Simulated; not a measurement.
**Ta2C: densities and their changes**

Space group P-3m1; the calculation finds a residual pressure of about 4 GPa at this fixed cell.

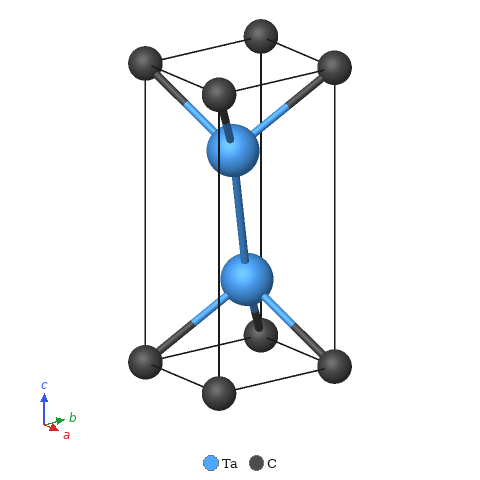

The conventional cell.

```cif
data_structure
_symmetry_space_group_name_H-M 'P 1'
_symmetry_Int_Tables_number 1
_cell_length_a 3.1059
_cell_length_b 3.1059
_cell_length_c 4.9464
_cell_angle_alpha 90.000
_cell_angle_beta 90.000
_cell_angle_gamma 120.000
_cell_volume 41.32
loop_
_atom_site_label
_atom_site_type_symbol
_atom_site_fract_x
_atom_site_fract_y
_atom_site_fract_z
_atom_site_occupancy
Ta1 Ta 0.33333 0.66667 0.25201 1
Ta2 Ta 0.66667 0.33333 0.74799 1
C1 C 0.00000 0.00000 0.00000 1
```

Method: DFT PBE, scalar-relativistic, plane waves, PAW.

Core electrons are frozen (PAW), so the maps are meaningful between the atoms, not at the nuclei.

## 1. Bonding charge

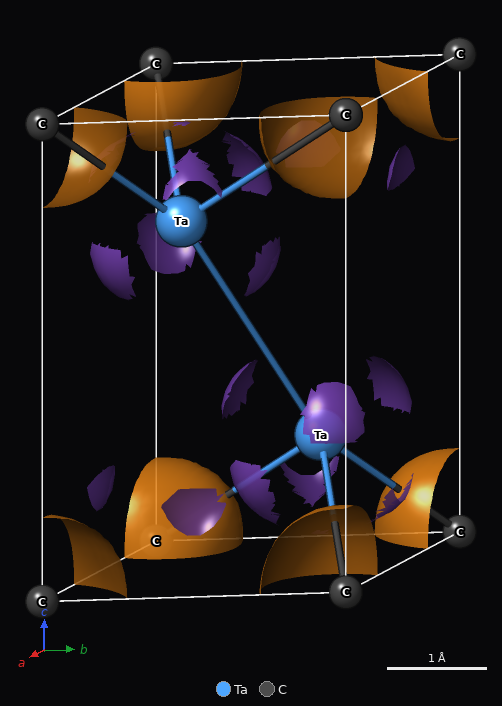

*Bonding charge density, ρ(crystal) − Σ ρ(neutral atoms): orange surfaces at +0.08 and purple ones at −0.08 e/Å³, in the conventional cell seen slightly off an axis (the regions close to the nuclei are left out). Cores are masked to 1.0 Å (Ta) and 0.6 Å (C).*

> Where does charge go when the atoms form this crystal?

C–Ta (2.18 Å): Δρ is +0.04 e/Å³ at the midpoint (close to a masked core, so read it with care). Ta–Ta (3.04 Å): Δρ is +0.03 e/Å³ at the midpoint. Over the whole cell, outside the masked cores, the largest gain lies at the edge of the masked core of C, and the largest loss lies at the edge of the masked core of Ta. In all about 0.28 e an atom is rearranged against the free atoms. Bader charges: Ta +0.96 and C −1.93 e.

## 2. States by energy

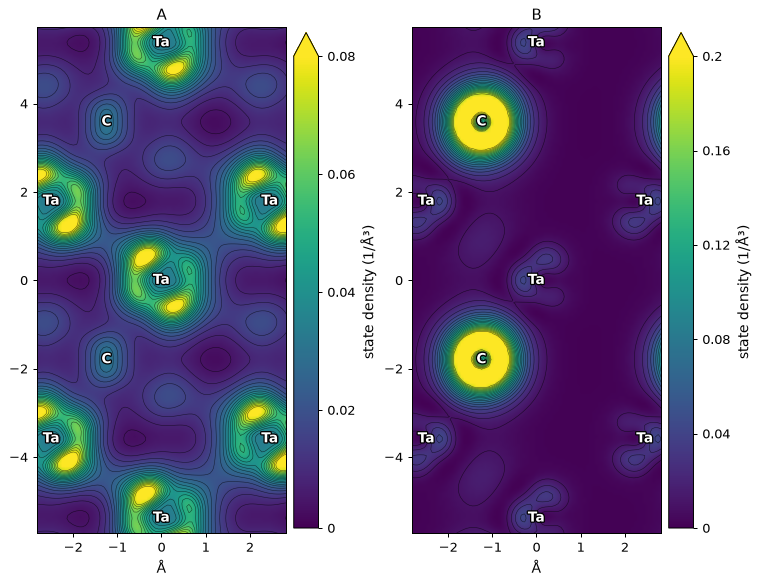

Ta2C: densities of the states in two energy windows, on the (110) plane of the conventional cell.

> Match the panels to the energy ranges (zero at the Fermi level): −13.1 to −11.1 eV and 0.0 to +1.2 eV.

Panel A: 0.0 to +1.2 eV, the empty states just over the Fermi level, mainly Ta 5d (95 %).
Panel B: −13.1 to −11.1 eV, a separate group of bands, mainly C 2s (55 %), Ta 5d (25 %) and Ta 6s (15 %).
The characters are Löwdin shares on a minimal set of atomic orbitals.

## 3. Moving an atom

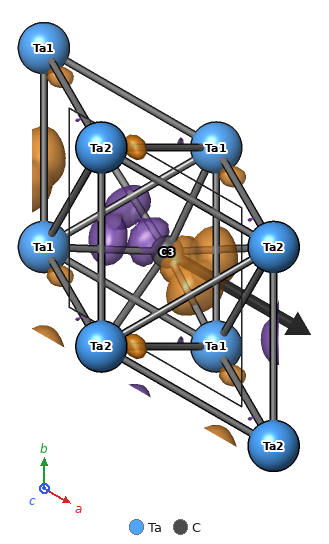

C3 was moved by 0.15 Å along [1 0 0] in the axes of the cell drawn (arrow, not to scale). Change of the density less the rigid motion of the neutral atom's own density: orange surfaces at +0.03 and purple ones at −0.03 e/Å³, in the cell of the calculation (origin moved) seen along the c axis.

> How do the electrons respond beyond following the atom?

About 0.14 e is rearranged in the cell. Outside the cores the largest gain, 0.05 e/Å³, lies 0.8 Å from a carbon nucleus and 1.3 Å from a tantalum one, and the largest loss, 0.04 e/Å³, lies 1.0 Å from a carbon nucleus and 1.3 Å from a tantalum one.

> What restoring force does the calculation give for this move?

The force on it changes by 2.80 eV/Å along the move, against it: a stiffness of about 19 eV/Å² for this sublattice shift.

## 4. Putting it together

Charge passes from Ta (Pauling electronegativity 1.50) to C (2.55), the direction that the scale predicts.

Run times: 55 s (base cell), 10 s (state densities) and 100 s (moved atom), on 1 thread of Arm Neoverse N1, on a shared host.
